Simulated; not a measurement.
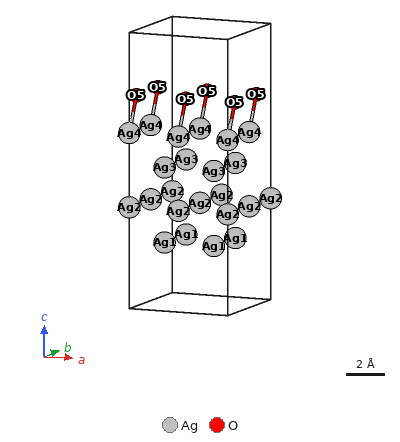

**Figure 1.** The starting structure (ball-and-stick view of the 2 × 2 repeat of the cell, with the vacuum cut short, seen slightly off an axis; atoms are numbered from 1 in the order of the input). An atom can appear more than once, as a periodic image.

**Geometry relaxation, with input and output: Ag₄O (part 1 of 3)**

System: Ag₄O (slab, 5 atoms in the cell).
Method: DFT PBEsol, scalar-relativistic, plane waves, PAW, no spin polarisation.

The structure derives from an entry of the Crystallography Open Database. The input holds or restrains some coordinates. It belongs to a series of runs on one base structure; here: O over the place (0/3, 1/3) of the surface cell, its height relaxed. Figures and captions count atoms from 1; the log counts them from 0 in places.

### The input
```yaml
crystal:
  lattice:
    - [2.8669036825, 0.0, 0.0]
    - [0.0, 2.8669036825, 0.0]
    - [0.0, 0.0, 25.0816211046]
  atoms:
    - { symbol: Ag, position: [0.5, 0.5, 0.3388935654] }
    - { symbol: Ag, position: [0.0, 0.0, 0.4197179677] }
    - { symbol: Ag, position: [0.5, 0.5, 0.500816276] }
    - { symbol: Ag, position: [0.0, 0.0, 0.5799214924] }
    - { symbol: O, position: [0.0, 0.3333333333, 0.6556741717] }
basis:
  ecutwfc: 420
kpoints:
  mp_grid: { grid: [10, 10, 1] }
hamiltonian:
  xc: pbesol
scf:
  occupations: { method: gaussian, width: 0.1 }
output:
  forces: true
  eigenvalues: true
  write_density: true
  write_potential: true
  elf: true
  volumetric_format: npy
relax:
  adjacent_minimum: "off"
  f_tol: 0.02
  max_steps: 25
  constraints: [{ sites: [0, 1, 2, 3] }, { site: 4, fix: xy }]
efield:
  axis: 3
  dipole_correction: true
  ramp_width: 0.04
```

Run as:
```bash
dft run input.yaml --threads 2 --pin off --max-ram 5120MiB --backend cpu --events-out ev --progress --plain --runs-dir out
```

### What the program printed
```
Engine: dft, x86_64-unknown-linux-gnu
Pseudopotentials: kind: paw
Pseudopotential: Ag, paw, valence charge 19, recommended cutoff 420 eV (normal), Ag.paw
Pseudopotential: O, paw, valence charge 6, recommended cutoff 420 eV (normal), O.paw
Functional definition: PBEsol
  exchange = pbesol_x
  correlation = pbesol_c
Crystal: 5 atoms, lattice volume = 206.149 Å³
Basis set: ecut = 420 eV, 4047 PW (Γ), exchange–correlation on 40×40×360 points (8 copies of the dense FFT grid, shifted against one another)
Bands: 50, of which v1, the nominal top of the filled ones, is band 41 counted from 1 (40 counted from 0)
Symmetry: 2 space group operations
Space group: Pm (ITA 6), of the structure as read, at distance tolerance 5.9e-5 Å
k-points: 36 of 100 (time reversal used)
Non-local potential: Ag, projectors of the file, l = 0: 3, l = 1: 2, l = 2: 2, l = 3: 1
Non-local potential: O, projectors of the file, l = 0: 2, l = 1: 2, l = 2: 1
PAW form: soft (Blöchl's): semilocal exchange-correlation on the pseudo side does not see the compensation charge
PAW frozen core: Ag, regenerated for the run's functional, and the local potential with it (the file was generated under x = pbe(κ = 0.804, μ = 0.2195149727645171), c = pbe(β = 0.06672455060314922))
PAW frozen core: O, regenerated for the run's functional, and the local potential with it (the file was generated under x = pbe(κ = 0.804, μ = 0.2195149727645171), c = pbe(β = 0.06672455060314922))
PAW one-centre angular grid: Ag, 590 points (default); XC on 64 Gauss nodes
PAW one-centre angular grid: O, 110 points (default); XC on 64 Gauss nodes
Initial density: superposition of atomic densities (neutral atoms: chi_scale 0, normalization atom), corrected by the library's trained network
Initial wavefunctions: pseudopotential atomic-orbital guess
Functional: x = pbesol(κ = 0.804, μ = 0.12345679012345678), c = pbesol(β = 0.046)
SCF iter   1: F=—  HF=-30644.509376 eV  |F-HF|=—  |Δ(HF+E_count)|=         —  Δρ=2.29e-2  dr2=6.52e0  ethr=1.77e-3  p=-0.237 e·Å  D=-2.08e-1 V/Å  ΔV_dip=5.21 eV  dr2_dipole=2.87e0  V_vac-E_F(+/−)=9.02/3.81 eV  ⟨swp⟩=10.1  Hψ=8584  notcnv=0  defer=41
efield: sawtooth ramp at fractional position 0.9773 (placed from the atoms, in the widest stretch of the axis that holds none; the zero of the levels goes with the place), width 0.0400; the density the first Hamiltonian is built on has a dipole p = -0.237 e·Å; the dipole correction subtracts the counter field D = -2.08e-1 V/Å, which shifts the + side's vacuum level by +5.21 eV against the − side's; the planar-averaged density in the ramp window peaks in size at 6.8e-6 e/Å³
preconditioner: auto → LDOS  [metal: Δε(μ)=0.010 eV  Ē_g=9.587 eV  σ=0.100 eV  W_gap=0.06  n_scr=46 (ndim 8)  ℏωp=18.3 eV  f_vac=0.581  D(μ)=3.43/eV (n_scr^D=12)  β→1.0]
SCF iter   2: F=—  HF=-30644.364194 eV  |F-HF|=—  |Δ(HF+E_count)|=   1.45e-1  Δρ=1.05e-2  dr2=1.51e-1  ethr=1.77e-3  p=-0.215 e·Å  D=-1.89e-1 V/Å  ΔV_dip=4.73 eV  dr2_dipole=5.46e-4  V_vac-E_F(+/−)=9.10/4.37 eV  ⟨swp⟩=3.0  Hψ=3007  notcnv=0  defer=114
SCF iter   3: F=—  HF=-30644.342523 eV  |F-HF|=—  |Δ(HF+E_count)|=   2.17e-2  Δρ=2.59e-3  dr2=1.70e-2  ethr=1.84e-4  p=-0.215 e·Å  D=-1.89e-1 V/Å  ΔV_dip=4.74 eV  dr2_dipole=3.21e-6  V_vac-E_F(+/−)=9.13/4.39 eV  ⟨swp⟩=2.1  Hψ=2979  notcnv=0  defer=114
SCF iter   4: F=—  HF=-30644.344564 eV  |F-HF|=—  |Δ(HF+E_count)|=   2.04e-3  Δρ=1.10e-3  dr2=3.32e-3  ethr=2.07e-5  p=-0.215 e·Å  D=-1.89e-1 V/Å  ΔV_dip=4.73 eV  dr2_dipole=1.15e-4  V_vac-E_F(+/−)=9.14/4.41 eV  ⟨swp⟩=3.3  Hψ=3827  notcnv=0  defer=113
SCF iter   5: F=—  HF=-30644.345297 eV  |F-HF|=—  |Δ(HF+E_count)|=   7.33e-4  Δρ=5.43e-4  dr2=9.73e-4  ethr=4.05e-6  p=-0.215 e·Å  D=-1.89e-1 V/Å  ΔV_dip=4.73 eV  dr2_dipole=1.79e-5  V_vac-E_F(+/−)=9.15/4.42 eV  ⟨swp⟩=2.2  Hψ=2465  notcnv=0  defer=113
SCF iter   6: F=—  HF=-30644.345492 eV  |F-HF|=—  |Δ(HF+E_count)|=   1.94e-4  Δρ=8.92e-5  dr2=7.67e-5  ethr=1.19e-6  p=-0.215 e·Å  D=-1.89e-1 V/Å  ΔV_dip=4.73 eV  dr2_dipole=1.37e-5  V_vac-E_F(+/−)=9.16/4.42 eV  ⟨swp⟩=2.1  Hψ=2069  notcnv=0  defer=113
SCF iter   7: F=—  HF=-30644.345498 eV  |F-HF|=—  |Δ(HF+E_count)|=   6.49e-6  Δρ=4.74e-5  dr2=1.52e-5  ethr=1.22e-8  p=-0.215 e·Å  D=-1.89e-1 V/Å  ΔV_dip=4.74 eV  dr2_dipole=1.42e-6  V_vac-E_F(+/−)=9.16/4.42 eV  ⟨swp⟩=23.6  Hψ=18836  notcnv=0
iter 8 did not close the SCF: its close was put off until two iterations running show no level that it waits for move by more than its bar (scf_convergence_deferred on its scf_iter line)
SCF iter   8: F=-30644.345499 eV  HF=-30644.345501 eV  |F-HF|=1.88e-6  |Δ(HF+E_count)|=   3.10e-6  Δρ=2.02e-5  dr2=2.31e-6  ethr=1.22e-8  p=-0.215 e·Å  D=-1.89e-1 V/Å  ΔV_dip=4.74 eV  dr2_dipole=2.94e-7  V_vac-E_F(+/−)=9.16/4.42 eV  ⟨swp⟩=15.5  Hψ=15249  notcnv=0
SCF iter   9: F=-30644.345502 eV  HF=-30644.345501 eV  |F-HF|=3.22e-7  |Δ(HF+E_count)|=   1.01e-7  Δρ=4.86e-6  dr2=8.46e-8  ethr=2.81e-9  p=-0.215 e·Å  D=-1.89e-1 V/Å  ΔV_dip=4.74 eV  dr2_dipole=3.07e-8  V_vac-E_F(+/−)=9.16/4.42 eV  ⟨swp⟩=12.1  Hψ=14044  notcnv=0
SCF 1 converged in 9 iterations: F = -30644.345502 eV  dr2 = 8.46e-8
  greatest PAW one-centre occupation: 1.001 electrons in one spin orbital (limit 2), on the Ag atom at site 3 (counted from 0), in its partial waves of l = 0
relax step   1: F+E_penalty+E_count = -30644.34550154 eV  Δ(F+E_penalty+E_count) = +0.000e0 eV  max|allowed force component| = 1.512e0 eV/Å  Δτ_max = 0.0000 Å  (9 SCF iters, dr2 threshold 1.00e-5 eV, accepted)
Initial density: handed on by an earlier stage of this run
Initial wavefunctions: those handed on with the density
iter 1 solved again at ethr=2.37e-3 eV; its pass at ethr=3.10e-3 eV (dr2=1.94e0 eV) is discarded
SCF iter   1: F=—  HF=-30644.584996 eV  |F-HF|=—  |Δ(HF+E_count)|=         —  Δρ=1.99e-2  dr2=1.90e0  ethr=2.37e-3  p=-0.215 e·Å  D=-1.89e-1 V/Å  ΔV_dip=4.74 eV  dr2_dipole=5.38e-1  V_vac-E_F(+/−)=9.28/4.54 eV  ⟨swp⟩=1.0  Hψ=5324  notcnv=0  defer=108
efield: sawtooth ramp at fractional position 0.9773 (handed on by an earlier solve), width 0.0400; the density the first Hamiltonian is built on has a dipole p = -0.215 e·Å; the dipole correction subtracts the counter field D = -1.89e-1 V/Å, which shifts the + side's vacuum level by +4.74 eV against the − side's; the planar-averaged density in the ramp window peaks in size at 1.2e-6 e/Å³
preconditioner: auto → LDOS  [metal: Δε(μ)=0.033 eV  Ē_g=9.797 eV  σ=0.100 eV  W_gap=0.18  n_scr=46 (ndim 8)  ℏωp=18.3 eV  f_vac=0.586  D(μ)=6.08/eV (n_scr^D=38)  β→1.0]
SCF iter   2: F=—  HF=-30644.537448 eV  |F-HF|=—  |Δ(HF+E_count)|=   4.75e-2  Δρ=8.31e-3  dr2=1.42e-1  ethr=2.32e-3  p=-0.211 e·Å  D=-1.85e-1 V/Å  ΔV_dip=4.65 eV  dr2_dipole=1.09e-2  V_vac-E_F(+/−)=9.09/4.45 eV  ⟨swp⟩=1.8  Hψ=1761  notcnv=0  defer=108
SCF iter   3: F=—  HF=-30644.530378 eV  |F-HF|=—  |Δ(HF+E_count)|=   7.07e-3  Δρ=5.49e-3  dr2=6.22e-2  ethr=1.74e-4  p=-0.211 e·Å  D=-1.85e-1 V/Å  ΔV_dip=4.64 eV  dr2_dipole=3.55e-3  V_vac-E_F(+/−)=9.06/4.41 eV  ⟨swp⟩=2.2  Hψ=3039  notcnv=0  defer=113
SCF iter   4: F=—  HF=-30644.526881 eV  |F-HF|=—  |Δ(HF+E_count)|=   3.50e-3  Δρ=2.42e-3  dr2=1.88e-2  ethr=7.58e-5  p=-0.208 e·Å  D=-1.83e-1 V/Å  ΔV_dip=4.58 eV  dr2_dipole=5.27e-4  V_vac-E_F(+/−)=9.00/4.42 eV  ⟨swp⟩=1.1  Hψ=1750  notcnv=0  defer=113
SCF iter   5: F=—  HF=-30644.526056 eV  |F-HF|=—  |Δ(HF+E_count)|=   8.25e-4  Δρ=1.02e-3  dr2=3.10e-3  ethr=2.30e-5  p=-0.207 e·Å  D=-1.82e-1 V/Å  ΔV_dip=4.55 eV  dr2_dipole=1.79e-7  V_vac-E_F(+/−)=8.97/4.42 eV  ⟨swp⟩=1.6  Hψ=1752  notcnv=0  defer=113
SCF iter   6: F=—  HF=-30644.526028 eV  |F-HF|=—  |Δ(HF+E_count)|=   2.71e-5  Δρ=2.26e-4  dr2=1.71e-4  ethr=3.77e-6  p=-0.206 e·Å  D=-1.81e-1 V/Å  ΔV_dip=4.54 eV  dr2_dipole=3.01e-5  V_vac-E_F(+/−)=8.96/4.42 eV  ⟨swp⟩=2.0  Hψ=2561  notcnv=0  defer=115
SCF iter   7: F=-30644.526030 eV  HF=-30644.526044 eV  |F-HF|=1.41e-5  |Δ(HF+E_count)|=   1.53e-5  Δρ=7.78e-5  dr2=2.76e-5  ethr=1.22e-7  p=-0.207 e·Å  D=-1.81e-1 V/Å  ΔV_dip=4.55 eV  dr2_dipole=2.86e-7  V_vac-E_F(+/−)=8.97/4.42 eV  ⟨swp⟩=21.1  Hψ=18737  notcnv=0
SCF 2 converged in 7 iterations: F = -30644.526030 eV  dr2 = 2.76e-5
relax step   2: F+E_penalty+E_count = -30644.52602967 eV  Δ(F+E_penalty+E_count) = -1.805e-1 eV  max|allowed force component| = 8.734e-1 eV/Å  Δτ_max = 0.1461 Å  (7 SCF iters, dr2 threshold 1.00e-4 eV, accepted)
iter 1 solved again at ethr=2.86e-3 eV; its pass at ethr=3.10e-3 eV (dr2=2.34e0 eV) is discarded
SCF iter   1: F=—  HF=-30644.660514 eV  |F-HF|=—  |Δ(HF+E_count)|=         —  Δρ=2.56e-2  dr2=2.31e0  ethr=2.86e-3  p=-0.207 e·Å  D=-1.81e-1 V/Å  ΔV_dip=4.55 eV  dr2_dipole=5.19e-1  V_vac-E_F(+/−)=9.07/4.51 eV  ⟨swp⟩=1.0  Hψ=5943  notcnv=0  defer=109
efield: sawtooth ramp at fractional position 0.9773 (handed on by an earlier solve), width 0.0400; the density the first Hamiltonian is built on has a dipole p = -0.207 e·Å; the dipole correction subtracts the counter field D = -1.81e-1 V/Å, which shifts the + side's vacuum level by +4.55 eV against the − side's; the planar-averaged density in the ramp window peaks in size at 1.2e-6 e/Å³
preconditioner: auto → LDOS  [metal: Δε(μ)=0.008 eV  Ē_g=9.924 eV  σ=0.100 eV  W_gap=0.05  n_scr=46 (ndim 8)  ℏωp=18.3 eV  f_vac=0.591  D(μ)=4.71/eV (n_scr^D=16)  β→1.0]
SCF iter   2: F=—  HF=-30644.590578 eV  |F-HF|=—  |Δ(HF+E_count)|=   6.99e-2  Δρ=1.40e-2  dr2=2.14e-1  ethr=2.82e-3  p=-0.199 e·Å  D=-1.74e-1 V/Å  ΔV_dip=4.37 eV  dr2_dipole=1.19e-3  V_vac-E_F(+/−)=8.75/4.38 eV  ⟨swp⟩=2.0  Hψ=1792  notcnv=0  defer=109
SCF iter   3: F=—  HF=-30644.570848 eV  |F-HF|=—  |Δ(HF+E_count)|=   1.97e-2  Δρ=8.26e-3  dr2=1.49e-1  ethr=2.61e-4  p=-0.198 e·Å  D=-1.74e-1 V/Å  ΔV_dip=4.36 eV  dr2_dipole=7.30e-3  V_vac-E_F(+/−)=8.77/4.41 eV  ⟨swp⟩=2.1  Hψ=3076  notcnv=0  defer=117
SCF iter   4: F=—  HF=-30644.562355 eV  |F-HF|=—  |Δ(HF+E_count)|=   8.49e-3  Δρ=3.34e-3  dr2=4.15e-2  ethr=1.81e-4  p=-0.195 e·Å  D=-1.71e-1 V/Å  ΔV_dip=4.30 eV  dr2_dipole=4.57e-4  V_vac-E_F(+/−)=8.70/4.40 eV  ⟨swp⟩=1.0  Hψ=1702  notcnv=0  defer=120
SCF iter   5: F=—  HF=-30644.559866 eV  |F-HF|=—  |Δ(HF+E_count)|=   2.49e-3  Δρ=7.99e-4  dr2=3.33e-3  ethr=5.06e-5  p=-0.193 e·Å  D=-1.69e-1 V/Å  ΔV_dip=4.24 eV  dr2_dipole=2.00e-5  V_vac-E_F(+/−)=8.65/4.41 eV  ⟨swp⟩=2.0  Hψ=1875  notcnv=0  defer=120
SCF iter   6: F=—  HF=-30644.560009 eV  |F-HF|=—  |Δ(HF+E_count)|=   1.43e-4  Δρ=2.60e-4  dr2=1.75e-4  ethr=4.06e-6  p=-0.193 e·Å  D=-1.69e-1 V/Å  ΔV_dip=4.25 eV  dr2_dipole=6.99e-6  V_vac-E_F(+/−)=8.67/4.42 eV  ⟨swp⟩=2.0  Hψ=2707  notcnv=0  defer=120
SCF iter   7: F=—  HF=-30644.560011 eV  |F-HF|=—  |Δ(HF+E_count)|=   1.44e-6  Δρ=2.05e-4  dr2=9.45e-5  ethr=2.13e-7  p=-0.194 e·Å  D=-1.71e-1 V/Å  ΔV_dip=4.28 eV  dr2_dipole=3.55e-6  V_vac-E_F(+/−)=8.69/4.41 eV  ⟨swp⟩=2.7  Hψ=3300  notcnv=0  defer=120
SCF iter   8: F=-30644.559980 eV  HF=-30644.559994 eV  |F-HF|=1.40e-5  |Δ(HF+E_count)|=   1.68e-5  Δρ=7.61e-5  dr2=1.73e-5  ethr=5.81e-8  p=-0.195 e·Å  D=-1.71e-1 V/Å  ΔV_dip=4.29 eV  dr2_dipole=6.44e-7  V_vac-E_F(+/−)=8.70/4.42 eV  ⟨swp⟩=21.1  Hψ=18798  notcnv=0
SCF 3 converged in 8 iterations: F = -30644.559980 eV  dr2 = 1.73e-5
relax step   3: F+E_penalty+E_count = -30644.55997990 eV  Δ(F+E_penalty+E_count) = -3.395e-2 eV  max|allowed force component| = 6.382e-1 eV/Å  Δτ_max = 0.1575 Å  (8 SCF iters, dr2 threshold 4.77e-5 eV, accepted)
iter 1 solved again at ethr=3.07e-4 eV; its pass at ethr=3.10e-3 eV (dr2=2.52e-1 eV) is discarded
SCF iter   1: F=—  HF=-30644.590156 eV  |F-HF|=—  |Δ(HF+E_count)|=         —  Δρ=8.81e-3  dr2=2.50e-1  ethr=3.07e-4  p=-0.195 e·Å  D=-1.71e-1 V/Å  ΔV_dip=4.29 eV  dr2_dipole=5.50e-2  V_vac-E_F(+/−)=8.67/4.38 eV  ⟨swp⟩=1.1  Hψ=4709  notcnv=0  defer=115
efield: sawtooth ramp at fractional position 0.9773 (handed on by an earlier solve), width 0.0400; the density the first Hamiltonian is built on has a dipole p = -0.195 e·Å; the dipole correction subtracts the counter field D = -1.71e-1 V/Å, which shifts the + side's vacuum level by +4.29 eV against the − side's; the planar-averaged density in the ramp window peaks in size at 1.4e-6 e/Å³
preconditioner: auto → LDOS  [metal: Δε(μ)=0.013 eV  Ē_g=9.886 eV  σ=0.100 eV  W_gap=0.07  n_scr=46 (ndim 8)  ℏωp=18.3 eV  f_vac=0.590  D(μ)=4.17/eV (n_scr^D=14)  β→1.0]
SCF iter   2: F=—  HF=-30644.578362 eV  |F-HF|=—  |Δ(HF+E_count)|=   1.18e-2  Δρ=4.64e-3  dr2=2.22e-2  ethr=3.05e-4  p=-0.198 e·Å  D=-1.74e-1 V/Å  ΔV_dip=4.36 eV  dr2_dipole=1.03e-5  V_vac-E_F(+/−)=8.77/4.42 eV  ⟨swp⟩=1.7  Hψ=1764  notcnv=0  defer=115
SCF iter   3: F=—  HF=-30644.576961 eV  |F-HF|=—  |Δ(HF+E_count)|=   1.40e-3  Δρ=3.05e-3  dr2=1.10e-2  ethr=2.71e-5  p=-0.198 e·Å  D=-1.74e-1 V/Å  ΔV_dip=4.36 eV  dr2_dipole=6.21e-6  V_vac-E_F(+/−)=8.78/4.43 eV  ⟨swp⟩=2.0  Hψ=2735  notcnv=0  defer=115
SCF iter   4: F=—  HF=-30644.575985 eV  |F-HF|=—  |Δ(HF+E_count)|=   9.76e-4  Δρ=9.42e-4  dr2=3.10e-3  ethr=1.34e-5  p=-0.199 e·Å  D=-1.75e-1 V/Å  ΔV_dip=4.38 eV  dr2_dipole=1.11e-5  V_vac-E_F(+/−)=8.80/4.42 eV  ⟨swp⟩=1.2  Hψ=1741  notcnv=0  defer=115
SCF iter   5: F=—  HF=-30644.575992 eV  |F-HF|=—  |Δ(HF+E_count)|=   7.00e-6  Δρ=2.05e-4  dr2=2.36e-4  ethr=3.79e-6  p=-0.200 e·Å  D=-1.76e-1 V/Å  ΔV_dip=4.41 eV  dr2_dipole=5.94e-6  V_vac-E_F(+/−)=8.83/4.42 eV  ⟨swp⟩=2.0  Hψ=1991  notcnv=0  defer=115
SCF iter   6: F=-30644.576013 eV  HF=-30644.576015 eV  |F-HF|=1.70e-6  |Δ(HF+E_count)|=   2.32e-5  Δρ=6.53e-5  dr2=1.34e-5  ethr=1.22e-7  p=-0.200 e·Å  D=-1.76e-1 V/Å  ΔV_dip=4.41 eV  dr2_dipole=2.52e-9  V_vac-E_F(+/−)=8.83/4.42 eV  ⟨swp⟩=20.5  Hψ=18809  notcnv=0
SCF 4 converged in 6 iterations: F = -30644.576013 eV  dr2 = 1.34e-5
relax step   4: F+E_penalty+E_count = -30644.57601339 eV  Δ(F+E_penalty+E_count) = -1.603e-2 eV  max|allowed force component| = 4.059e-2 eV/Å  Δτ_max = 0.0560 Å  (6 SCF iters, dr2 threshold 1.00e-4 eV, accepted)
iter 1 solved again at ethr=1.65e-8 eV; its pass at ethr=3.10e-3 eV (dr2=1.35e-5 eV) is discarded
SCF iter   1: F=—  HF=-30644.575991 eV  |F-HF|=—  |Δ(HF+E_count)|=         —  Δρ=6.56e-5  dr2=1.35e-5  ethr=1.65e-8  p=-0.200 e·Å  D=-1.76e-1 V/Å  ΔV_dip=4.41 eV  dr2_dipole=5.78e-9  V_vac-E_F(+/−)=8.83/4.42 eV  ⟨swp⟩=1.0  Hψ=4464  notcnv=0
efield: sawtooth ramp at fractional position 0.9773 (handed on by an earlier solve), width 0.0400; the density the first Hamiltonian is built on has a dipole p = -0.200 e·Å; the dipole correction subtracts the counter field D = -1.76e-1 V/Å, which shifts the + side's vacuum level by +4.41 eV against the − side's; the planar-averaged density in the ramp window peaks in size at 1.8e-6 e/Å³
preconditioner: auto → LDOS  [metal: Δε(μ)=0.041 eV  Ē_g=9.904 eV  σ=0.100 eV  W_gap=0.22  n_scr=46 (ndim 8)  ℏωp=18.3 eV  f_vac=0.590  D(μ)=5.02/eV (n_scr^D=16)  β→1.0]
SCF iter   2: F=—  HF=-30644.576020 eV  |F-HF|=—  |Δ(HF+E_count)|=   2.90e-5  Δρ=4.64e-5  dr2=5.26e-6  ethr=1.65e-8  p=-0.200 e·Å  D=-1.76e-1 V/Å  ΔV_dip=4.41 eV  dr2_dipole=2.83e-7  V_vac-E_F(+/−)=8.83/4.42 eV  ⟨swp⟩=2.0  Hψ=2541  notcnv=0
SCF iter   3: F=—  HF=-30644.576020 eV  |F-HF|=—  |Δ(HF+E_count)|=   2.90e-7  Δρ=2.86e-5  dr2=2.36e-6  ethr=6.41e-9  p=-0.200 e·Å  D=-1.76e-1 V/Å  ΔV_dip=4.40 eV  dr2_dipole=1.71e-7  V_vac-E_F(+/−)=8.82/4.42 eV  ⟨swp⟩=2.1  Hψ=2630  notcnv=0
SCF iter   4: F=—  HF=-30644.576020 eV  |F-HF|=—  |Δ(HF+E_count)|=   6.49e-8  Δρ=1.41e-5  dr2=3.85e-7  ethr=2.88e-9  p=-0.200 e·Å  D=-1.76e-1 V/Å  ΔV_dip=4.40 eV  dr2_dipole=1.10e-9  V_vac-E_F(+/−)=8.82/4.42 eV  ⟨swp⟩=2.0  Hψ=2532  notcnv=0
iter 5 did not close the SCF: its close was put off until two iterations running show no level that it waits for move by more than its bar (scf_convergence_deferred on its scf_iter line)
SCF iter   5: F=-30644.576021 eV  HF=-30644.576021 eV  |F-HF|=1.05e-7  |Δ(HF+E_count)|=   2.15e-7  Δρ=5.22e-6  dr2=6.99e-8  ethr=1.22e-10  p=-0.200 e·Å  D=-1.75e-1 V/Å  ΔV_dip=4.40 eV  dr2_dipole=2.09e-9  V_vac-E_F(+/−)=8.82/4.42 eV  ⟨swp⟩=13.7  Hψ=15297  notcnv=0
iter 6 did not close the SCF: its close was put off until two iterations running show no level that it waits for move by more than its bar (scf_convergence_deferred on its scf_iter line)
SCF iter   6: F=-30644.576021 eV  HF=-30644.576021 eV  |F-HF|=3.91e-8  |Δ(HF+E_count)|=   1.04e-7  Δρ=2.29e-6  dr2=1.70e-8  ethr=8.53e-11  p=-0.200 e·Å  D=-1.75e-1 V/Å  ΔV_dip=4.40 eV  dr2_dipole=4.73e-10  V_vac-E_F(+/−)=8.82/4.42 eV  ⟨swp⟩=10.9  Hψ=12732  notcnv=0
SCF iter   7: F=-30644.576021 eV  HF=-30644.576021 eV  |F-HF|=1.50e-8  |Δ(HF+E_count)|=   3.53e-8  Δρ=1.01e-6  dr2=3.72e-9  ethr=2.07e-11  p=-0.200 e·Å  D=-1.75e-1 V/Å  ΔV_dip=4.40 eV  dr2_dipole=2.42e-12  V_vac-E_F(+/−)=8.82/4.42 eV  ⟨swp⟩=9.9  Hψ=11584  notcnv=0
SCF 5 converged in 7 iterations: F = -30644.576021 eV  dr2 = 3.72e-9
relax step   5: F+E_penalty+E_count = -30644.57602080 eV  Δ(F+E_penalty+E_count) = -7.409e-6 eV  max|allowed force component| = 3.744e-2 eV/Å  Δτ_max = 0.0000 Å  (7 SCF iters, accepted)
```

Time and hardware: the PBEsol relaxation behind this (5 atoms in its input) took 52 s of wall time on 2 threads of Intel Xeon 6975P-C (Granite Rapids), with a peak memory of 0.62 GiB. The host was shared with other jobs. The program was a development build.
